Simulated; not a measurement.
# Run report: KCdF₃, geometry relaxation (part 1 of 2)

- system: KCdF₃ (5 atoms in the cell)
- method: DFT PBE, scalar-relativistic, plane waves, PAW, no spin polarisation

The structure derives from a Materials Project entry. It belongs to a series of runs on one base structure; here: biaxial strain in the a-b plane, c and atoms relaxed: -6.0 %. Figures and captions count atoms from 1; the log counts them from 0 in places.

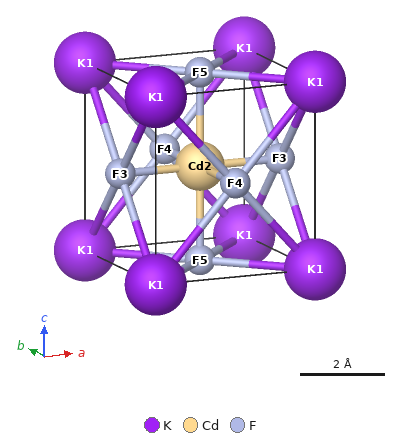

Fig. 1: The starting structure (ball-and-stick view of the cell of the calculation, seen slightly off an axis; atoms are numbered from 1 in the order of the input).

The input
```yaml
crystal:
  lattice:
    - [4.1915753838, 0.0, 0.0]
    - [0.0, 4.1915753838, 0.0]
    - [0.0, 0.0, 4.6196511677]
  atoms:
    - { symbol: K, position: [0.0, 0.0, 0.0] }
    - { symbol: Cd, position: [0.5, 0.5, 0.5] }
    - { symbol: F, position: [0.0, 0.5, 0.5] }
    - { symbol: F, position: [0.5, 0.0, 0.5] }
    - { symbol: F, position: [0.5, 0.5, 0.0] }
basis:
  ecutwfc: 420
kpoints:
  mp_grid: { grid: [6, 6, 6] }
hamiltonian:
  xc: pbe
scf:
  occupations: { method: gaussian, width: 0.02 }
output:
  forces: true
  stress: true
  eigenvalues: true
  write_density: true
  write_potential: true
  elf: true
  volumetric_format: npy
relax:
  adjacent_minimum: "off"
  f_tol: 0.008
  max_steps: 40
  cell: { stress_tol: 0.015, fix: [a, b, gamma] }
```

Machine: 1 thread of Arm Neoverse V2, 256 GiB of memory available, shared host.

Command:
```bash
dft run input.yaml --threads 1 --pin off --max-ram 2560MiB --backend cpu --events-out ev --progress --plain --runs-dir out
```

The program's output
```
Engine: dft, aarch64-unknown-linux-gnu
Pseudopotentials: kind: paw
Pseudopotential: K, paw, valence charge 9, recommended cutoff 420 eV (normal), K.paw
Pseudopotential: Cd, paw, valence charge 20, recommended cutoff 420 eV (normal), Cd.paw
Pseudopotential: F, paw, valence charge 7, recommended cutoff 420 eV (normal), F.paw
Functional definition: PBE
  parameter kappa = 0.804
  parameter beta = 0.06672455060314922
  exchange = pbe_x(kappa = kappa, mu = beta*pi^2/3)
  correlation = pbe_c(beta = beta)
Crystal: 5 atoms, lattice volume = 81.164 Å³
Basis set: ecut = 420 eV, 1571 PW (Γ), exchange–correlation on 60×60×64 points (8 copies of the dense FFT grid, shifted against one another)
Bands: 30, of which v1, the nominal top of the filled ones, is band 25 counted from 1 (24 counted from 0)
Symmetry: 16 space group operations
Space group: P4/mmm (ITA 123), of the structure as read, at distance tolerance 4.3e-5 Å
k-points: 40 of 216
Non-local potential: K, projectors of the file, l = 0: 3, l = 1: 2, l = 2: 2
Non-local potential: Cd, projectors of the file, l = 0: 3, l = 1: 2, l = 2: 2, l = 3: 1
Non-local potential: F, projectors of the file, l = 0: 2, l = 1: 2, l = 2: 1
PAW form: soft (Blöchl's): semilocal exchange-correlation on the pseudo side does not see the compensation charge
PAW one-centre angular grid: K, 110 points (default); XC on 64 Gauss nodes
PAW one-centre angular grid: Cd, 590 points (default); XC on 64 Gauss nodes
PAW one-centre angular grid: F, 110 points (default); XC on 64 Gauss nodes
Initial density: superposition of atomic densities (neutral atoms: chi_scale 0, normalization atom), corrected by the library's trained network
Initial wavefunctions: pseudopotential atomic-orbital guess
Functional: x = pbe(κ = 0.804, μ = 0.2195149727645171), c = pbe(β = 0.06672455060314922)
SCF iter   1: F=—  HF=-12220.824356 eV  |F-HF|=—  |Δ(HF+E_count)|=         —  Δρ=7.01e-4  dr2=1.56e-4  ethr=1.77e-3  ⟨swp⟩=6.5  Hψ=4989  notcnv=0
preconditioner: auto → Resta (q_TF=auto, 2.517 Å⁻¹)  ε∞=3.6  [insulator: Δε(μ)=2.799 eV  Ē_g=16.663 eV  σ=0.020 eV  W_gap=1.00  n_scr=18 (ndim 8)  ℏωp=26.7 eV  f_vac=0.148  D(μ)=0.00/eV (n_scr^D=0)  ε∞_Penn≈3.6]
SCF iter   2: F=—  HF=-12220.826473 eV  |F-HF|=—  |Δ(HF+E_count)|=   2.12e-3  Δρ=4.96e-4  dr2=1.47e-4  ethr=3.12e-7  ⟨swp⟩=2.7  Hψ=2762  notcnv=0  defer=10
SCF iter   3: F=—  HF=-12220.826527 eV  |F-HF|=—  |Δ(HF+E_count)|=   5.44e-5  Δρ=2.15e-4  dr2=3.49e-5  ethr=2.94e-7  ⟨swp⟩=2.0  Hψ=1709  notcnv=0  defer=10
SCF iter   4: F=—  HF=-12220.825751 eV  |F-HF|=—  |Δ(HF+E_count)|=   7.76e-4  Δρ=1.24e-4  dr2=1.01e-5  ethr=6.98e-8  ⟨swp⟩=2.0  Hψ=1949  notcnv=0  defer=10
SCF iter   5: F=—  HF=-12220.825757 eV  |F-HF|=—  |Δ(HF+E_count)|=   6.23e-6  Δρ=8.88e-5  dr2=4.42e-6  ethr=2.02e-8  ⟨swp⟩=2.0  Hψ=1865  notcnv=0  defer=10
SCF iter   6: F=—  HF=-12220.825757 eV  |F-HF|=—  |Δ(HF+E_count)|=   5.21e-7  Δρ=4.72e-5  dr2=1.30e-6  ethr=8.84e-9  ⟨swp⟩=2.0  Hψ=1336  notcnv=0  defer=10
SCF iter   7: F=-12220.825757 eV  HF=-12220.825757 eV  |F-HF|=5.56e-9  |Δ(HF+E_count)|=   2.12e-7  Δρ=6.51e-6  dr2=3.00e-8  ethr=2.00e-10  ⟨swp⟩=8.9  Hψ=7990  notcnv=0
SCF 1 converged in 7 iterations: F = -12220.825757 eV  dr2 = 3.00e-8
  greatest PAW one-centre occupation: 1.001 electrons in one spin orbital (limit 2), on the Cd atom at site 1 (counted from 0), in its partial waves of l = 1
relax step   1: F+E_penalty+E_count = -12220.82575654 eV  Δ(F+E_penalty+E_count) = +0.000e0 eV  max|allowed force component| = 5.948e-28 eV/Å  Δτ_max = 0.0000 Å  P = +7.245 GPa  Ω = 81.164 Å³  fix = [a, b, gamma]  reactions: a +10.494, b +10.494 GPa  (7 SCF iters, dr2 threshold 1.00e-7 eV, accepted)
Crystal: 5 atoms, lattice volume = 81.543 Å³
Basis set: ecut = 420 eV, 1587 PW (Γ), exchange–correlation on 60×60×64 points (8 copies of the dense FFT grid, shifted against one another)
Initial density: handed on by an earlier stage of this run
Initial wavefunctions: those handed on with the density
iter 1 solved again at ethr=9.67e-7 eV; its pass at ethr=3.10e-3 eV (dr2=4.83e-4 eV) is discarded
SCF iter   1: F=—  HF=-12220.826758 eV  |F-HF|=—  |Δ(HF+E_count)|=         —  Δρ=6.03e-4  dr2=3.55e-4  ethr=9.67e-7  ⟨swp⟩=2.0  Hψ=5745  notcnv=0
preconditioner: auto → Resta (q_TF=auto, 2.515 Å⁻¹)  ε∞=3.6  [insulator: Δε(μ)=2.777 eV  Ē_g=16.636 eV  σ=0.020 eV  W_gap=1.00  n_scr=18 (ndim 8)  ℏωp=26.6 eV  f_vac=0.154  D(μ)=0.00/eV (n_scr^D=0)  ε∞_Penn≈3.6]
SCF iter   2: F=—  HF=-12220.825864 eV  |F-HF|=—  |Δ(HF+E_count)|=   8.95e-4  Δρ=3.17e-4  dr2=5.69e-5  ethr=7.09e-7  ⟨swp⟩=2.0  Hψ=1745  notcnv=0
SCF iter   3: F=—  HF=-12220.825845 eV  |F-HF|=—  |Δ(HF+E_count)|=   1.87e-5  Δρ=1.19e-4  dr2=1.58e-5  ethr=1.14e-7  ⟨swp⟩=2.0  Hψ=1876  notcnv=0
SCF iter   4: F=—  HF=-12220.825840 eV  |F-HF|=—  |Δ(HF+E_count)|=   4.93e-6  Δρ=4.00e-5  dr2=1.26e-6  ethr=3.15e-8  ⟨swp⟩=2.4  Hψ=1777  notcnv=0
SCF iter   5: F=-12220.825840 eV  HF=-12220.825840 eV  |F-HF|=1.81e-8  |Δ(HF+E_count)|=   2.46e-8  Δρ=1.59e-5  dr2=2.07e-7  ethr=1.00e-9  ⟨swp⟩=8.2  Hψ=7702  notcnv=0
SCF 2 converged in 5 iterations: F = -12220.825840 eV  dr2 = 2.07e-7
relax step   2: F+E_penalty+E_count = -12220.82584010 eV  Δ(F+E_penalty+E_count) = -8.356e-5 eV  max|allowed force component| = 1.870e-29 eV/Å  Δτ_max = 0.0000 Å  P = +6.930 GPa  Ω = 81.543 Å³  energy of the carried Pulay correction = -1.110e-3 eV  fix = [a, b, gamma]  reactions: a +10.261, b +10.261 GPa  (5 SCF iters, dr2 threshold 5.00e-7 eV, accepted)
Crystal: 5 atoms, lattice volume = 81.753 Å³
iter 1 solved again at ethr=2.94e-7 eV; its pass at ethr=3.10e-3 eV (dr2=1.47e-4 eV) is discarded
SCF iter   1: F=—  HF=-12220.826221 eV  |F-HF|=—  |Δ(HF+E_count)|=         —  Δρ=3.27e-4  dr2=1.07e-4  ethr=2.94e-7  ⟨swp⟩=2.0  Hψ=5683  notcnv=0
preconditioner: auto → Resta (q_TF=auto, 2.514 Å⁻¹)  ε∞=3.6  [insulator: Δε(μ)=2.771 eV  Ē_g=16.625 eV  σ=0.020 eV  W_gap=1.00  n_scr=26 (ndim 8)  ℏωp=26.6 eV  f_vac=0.156  D(μ)=0.00/eV (n_scr^D=0)  ε∞_Penn≈3.6]
SCF iter   2: F=—  HF=-12220.825413 eV  |F-HF|=—  |Δ(HF+E_count)|=   8.08e-4  Δρ=1.73e-4  dr2=1.79e-5  ethr=2.14e-7  ⟨swp⟩=2.0  Hψ=1760  notcnv=0
SCF iter   3: F=—  HF=-12220.825408 eV  |F-HF|=—  |Δ(HF+E_count)|=   5.55e-6  Δρ=6.65e-5  dr2=5.05e-6  ethr=3.58e-8  ⟨swp⟩=2.5  Hψ=1940  notcnv=0
SCF iter   4: F=—  HF=-12220.825406 eV  |F-HF|=—  |Δ(HF+E_count)|=   1.45e-6  Δρ=2.10e-5  dr2=3.98e-7  ethr=1.01e-8  ⟨swp⟩=2.3  Hψ=1750  notcnv=0
SCF iter   5: F=-12220.825406 eV  HF=-12220.825406 eV  |F-HF|=4.63e-9  |Δ(HF+E_count)|=   2.40e-8  Δρ=8.16e-6  dr2=5.83e-8  ethr=3.54e-10  ⟨swp⟩=8.2  Hψ=7132  notcnv=0
SCF 3 converged in 5 iterations: F = -12220.825406 eV  dr2 = 5.83e-8
relax step   3: F+E_penalty+E_count = -12220.82540625 eV  Δ(F+E_penalty+E_count) = +4.338e-4 eV  max|allowed force component| = 8.551e-29 eV/Å  Δτ_max = 0.0000 Å  P = +6.759 GPa  Ω = 81.753 Å³  energy of the carried Pulay correction = -1.722e-3 eV  fix = [a, b, gamma]  reactions: a +10.134, b +10.134 GPa  (5 SCF iters, dr2 threshold 1.77e-7 eV, accepted)
Initial wavefunctions: pseudopotential atomic-orbital guess (no wavefunctions were taken with the density)
iter 1 solved again at ethr=2.86e-7 eV; its pass at ethr=3.10e-3 eV (dr2=1.43e-4 eV) is discarded
SCF iter   1: F=—  HF=-12220.828084 eV  |F-HF|=—  |Δ(HF+E_count)|=         —  Δρ=1.02e-4  dr2=1.24e-6  ethr=2.86e-7  ⟨swp⟩=3.0  Hψ=7759  notcnv=0
preconditioner: auto → Resta (q_TF=auto, 2.514 Å⁻¹)  ε∞=3.6  [insulator: Δε(μ)=2.774 eV  Ē_g=16.625 eV  σ=0.020 eV  W_gap=1.00  n_scr=26 (ndim 8)  ℏωp=26.6 eV  f_vac=0.155  D(μ)=0.00/eV (n_scr^D=0)  ε∞_Penn≈3.6]
SCF iter   2: F=—  HF=-12220.827352 eV  |F-HF|=—  |Δ(HF+E_count)|=   7.32e-4  Δρ=4.81e-5  dr2=5.01e-7  ethr=2.48e-9  ⟨swp⟩=2.1  Hψ=2203  notcnv=0
SCF iter   3: F=—  HF=-12220.827359 eV  |F-HF|=—  |Δ(HF+E_count)|=   6.96e-6  Δρ=2.37e-5  dr2=7.59e-8  ethr=1.00e-9  ⟨swp⟩=2.0  Hψ=1532  notcnv=0
SCF iter   4: F=—  HF=-12220.827361 eV  |F-HF|=—  |Δ(HF+E_count)|=   1.92e-6  Δρ=1.06e-5  dr2=2.37e-8  ethr=1.52e-10  ⟨swp⟩=2.0  Hψ=1901  notcnv=0
SCF iter   5: F=—  HF=-12220.827361 eV  |F-HF|=—  |Δ(HF+E_count)|=   2.75e-7  Δρ=2.34e-6  dr2=2.28e-9  ethr=4.74e-11  ⟨swp⟩=2.0  Hψ=1902  notcnv=0
SCF iter   6: F=—  HF=-12220.827361 eV  |F-HF|=—  |Δ(HF+E_count)|=   6.02e-9  Δρ=9.89e-7  dr2=6.17e-10  ethr=4.57e-12  ⟨swp⟩=2.1  Hψ=1969  notcnv=0
SCF iter   7: F=—  HF=-12220.827361 eV  |F-HF|=—  |Δ(HF+E_count)|=  4.07e-10  Δρ=1.82e-7  dr2=2.27e-11  ethr=1.23e-12  ⟨swp⟩=2.0  Hψ=2000  notcnv=0
SCF iter   8: F=—  HF=-12220.827361 eV  |F-HF|=—  |Δ(HF+E_count)|=  3.64e-12  Δρ=1.36e-7  dr2=6.34e-12  ethr=1.00e-12  ⟨swp⟩=5.0  Hψ=4749  notcnv=0
SCF iter   9: F=-12220.827361 eV  HF=-12220.827361 eV  |F-HF|=3.64e-12  |Δ(HF+E_count)|=    0.00e0  Δρ=5.36e-8  dr2=9.39e-13  ethr=1.00e-12  ⟨swp⟩=4.1  Hψ=4044  notcnv=0
SCF 4 converged in 9 iterations: F = -12220.827361 eV  dr2 = 9.39e-13
relax step   4: F+E_penalty+E_count = -12220.82736143 eV  Δ(F+E_penalty+E_count) = -1.955e-3 eV  max|allowed force component| = 6.910e-29 eV/Å  Δτ_max = 0.0000 Å  P = +6.806 GPa  Ω = 81.753 Å³  fix = [a, b, gamma]  reactions: a +10.163, b +10.163 GPa  stress off target by 9.14e-2 GPa on what of the cell is left free  SCF on the basis re-selected at this cell (its energy is not comparable with the rows above)  (9 SCF iters)
basis re-selected at this cell: Δ(F+E_penalty+E_count) = -1.955e-3 eV, ΔP = +0.047 GPa vs the last step (what re-selecting the basis moved, of the pressure what is left beyond the Pulay correction that the steps carried, after the strain that the cell walked since its last selection, with what the two solves' SCF thresholds leave and, on support functions, any second-order correction that the steps lacked; it is no measure of the basis error at this ecutwfc). This SCF's stress stands 9.14e-2 GPa from its target on what of the cell is left free (relax.cell.stress_tol is 1.50e-2 GPa) and its largest allowed force component is 6.91e-29 eV/Å (relax.f_tol is 8.00e-3 eV/Å): not within both, so this SCF does not close the relaxation
Crystal: 5 atoms, lattice volume = 81.827 Å³
iter 1 solved again at ethr=3.76e-8 eV; its pass at ethr=3.10e-3 eV (dr2=1.88e-5 eV) is discarded
SCF iter   1: F=—  HF=-12220.827943 eV  |F-HF|=—  |Δ(HF+E_count)|=         —  Δρ=1.18e-4  dr2=1.34e-5  ethr=3.76e-8  ⟨swp⟩=2.0  Hψ=5584  notcnv=0
preconditioner: auto → Resta (q_TF=auto, 2.513 Å⁻¹)  ε∞=3.6  [insulator: Δε(μ)=2.770 eV  Ē_g=16.621 eV  σ=0.020 eV  W_gap=1.00  n_scr=26 (ndim 8)  ℏωp=26.6 eV  f_vac=0.156  D(μ)=0.00/eV (n_scr^D=0)  ε∞_Penn≈3.6]
SCF iter   2: F=—  HF=-12220.827169 eV  |F-HF|=—  |Δ(HF+E_count)|=   7.74e-4  Δρ=6.29e-5  dr2=2.27e-6  ethr=2.69e-8  ⟨swp⟩=2.0  Hψ=2120  notcnv=0
SCF iter   3: F=—  HF=-12220.827169 eV  |F-HF|=—  |Δ(HF+E_count)|=   6.97e-7  Δρ=2.65e-5  dr2=6.04e-7  ethr=4.54e-9  ⟨swp⟩=2.8  Hψ=1991  notcnv=0
SCF iter   4: F=—  HF=-12220.827168 eV  |F-HF|=—  |Δ(HF+E_count)|=   1.88e-7  Δρ=7.60e-6  dr2=5.91e-8  ethr=1.21e-9  ⟨swp⟩=2.4  Hψ=1838  notcnv=0
SCF iter   5: F=-12220.827168 eV  HF=-12220.827168 eV  |F-HF|=4.42e-10  |Δ(HF+E_count)|=   3.33e-9  Δρ=4.25e-6  dr2=1.17e-8  ethr=4.17e-11  ⟨swp⟩=7.0  Hψ=6264  notcnv=0
SCF 5 converged in 5 iterations: F = -12220.827168 eV  dr2 = 1.17e-8
relax step   5: F+E_penalty+E_count = -12220.82716836 eV  Δ(F+E_penalty+E_count) = +1.931e-4 eV  max|allowed force component| = 1.570e-29 eV/Å  Δτ_max = 0.0000 Å  P = +6.750 GPa  Ω = 81.827 Å³  energy of the carried Pulay correction = -2.155e-4 eV  fix = [a, b, gamma]  reactions: a +10.121, b +10.121 GPa  (5 SCF iters, dr2 threshold 2.09e-8 eV, accepted)
iter 1 solved again at ethr=2.59e-7 eV; its pass at ethr=3.10e-3 eV (dr2=1.29e-4 eV) is discarded
SCF iter   1: F=—  HF=-12220.828219 eV  |F-HF|=—  |Δ(HF+E_count)|=         —  Δρ=3.19e-5  dr2=2.80e-7  ethr=2.59e-7  ⟨swp⟩=3.0  Hψ=7760  notcnv=0
preconditioner: auto → Resta (q_TF=auto, 2.513 Å⁻¹)  ε∞=3.6  [insulator: Δε(μ)=2.771 eV  Ē_g=16.621 eV  σ=0.020 eV  W_gap=1.00  n_scr=26 (ndim 8)  ℏωp=26.6 eV  f_vac=0.157  D(μ)=0.00/eV (n_scr^D=0)  ε∞_Penn≈3.6]
SCF iter   2: F=—  HF=-12220.827455 eV  |F-HF|=—  |Δ(HF+E_count)|=   7.64e-4  Δρ=2.10e-5  dr2=2.03e-7  ethr=5.59e-10  ⟨swp⟩=3.0  Hψ=2722  notcnv=0
SCF iter   3: F=—  HF=-12220.827455 eV  |F-HF|=—  |Δ(HF+E_count)|=   2.64e-8  Δρ=9.90e-6  dr2=3.48e-8  ethr=4.06e-10  ⟨swp⟩=2.0  Hψ=1482  notcnv=0
SCF iter   4: F=—  HF=-12220.827455 eV  |F-HF|=—  |Δ(HF+E_count)|=   1.26e-8  Δρ=2.26e-6  dr2=1.93e-9  ethr=6.97e-11  ⟨swp⟩=2.0  Hψ=1611  notcnv=0
SCF iter   5: F=—  HF=-12220.827455 eV  |F-HF|=—  |Δ(HF+E_count)|=   1.45e-9  Δρ=5.97e-7  dr2=2.10e-10  ethr=3.85e-12  ⟨swp⟩=2.0  Hψ=1896  notcnv=0
SCF iter   6: F=—  HF=-12220.827455 eV  |F-HF|=—  |Δ(HF+E_count)|=  1.04e-10  Δρ=5.34e-7  dr2=1.41e-10  ethr=1.00e-12  ⟨swp⟩=2.0  Hψ=1901  notcnv=0
SCF iter   7: F=—  HF=-12220.827455 eV  |F-HF|=—  |Δ(HF+E_count)|=  3.27e-11  Δρ=1.32e-7  dr2=6.71e-12  ethr=1.00e-12  ⟨swp⟩=2.0  Hψ=1342  notcnv=0
SCF iter   8: F=-12220.827455 eV  HF=-12220.827455 eV  |F-HF|=3.64e-12  |Δ(HF+E_count)|=    0.00e0  Δρ=5.47e-8  dr2=9.64e-13  ethr=1.00e-12  ⟨swp⟩=4.6  Hψ=4170  notcnv=0
SCF 6 converged in 8 iterations: F = -12220.827455 eV  dr2 = 9.64e-13
relax step   6: F+E_penalty+E_count = -12220.82745538 eV  Δ(F+E_penalty+E_count) = -2.870e-4 eV  max|allowed force component| = 1.384e-29 eV/Å  Δτ_max = 0.0000 Å  P = +6.752 GPa  Ω = 81.827 Å³  fix = [a, b, gamma]  reactions: a +10.122, b +10.122 GPa  stress off target by 1.31e-2 GPa on what of the cell is left free  SCF on the basis re-selected at this cell (its energy is not comparable with the rows above)  (8 SCF iters)
```

Time and hardware: the PBE cell relaxation behind this (5 atoms in its input) needed 36 s on one thread of Arm Neoverse V2. The machine was shared, so the time is rough. The program was a development build.
